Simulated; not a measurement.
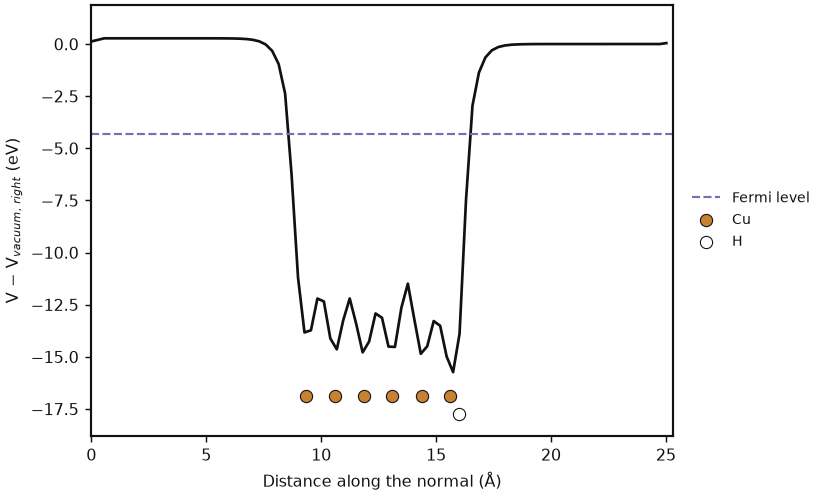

Plane-averaged electrostatic potential energy of an electron across the slab; circles at the bottom mark the heights of the atoms (positions after relaxation). System: a (110) slab cut from Cu (Fm-3m), of composition Cu$_{6}$H (not the bulk's), ended by Cu planes, 7 atoms in the cell. Method: DFT PBEsol, scalar-relativistic, plane waves, PAW, no spin polarisation, 11×8×1 k mesh, 420 eV cutoff.

The work function is 4.30 eV at the right face and 4.57 eV at the left. The vacuum levels differ by 0.27 eV, so the slab carries a dipole along its normal. The outermost atoms are 6.7 Å apart, which leaves 18.6 Å of vacuum in a cell 25.3 Å high.

The PBEsol relaxation behind this (7 atoms in its input) took 51 s of wall time on 2 threads of Intel Xeon 6975P-C (Granite Rapids), with a peak memory of 0.75 GiB. The host was shared with other jobs. The program was a development build.
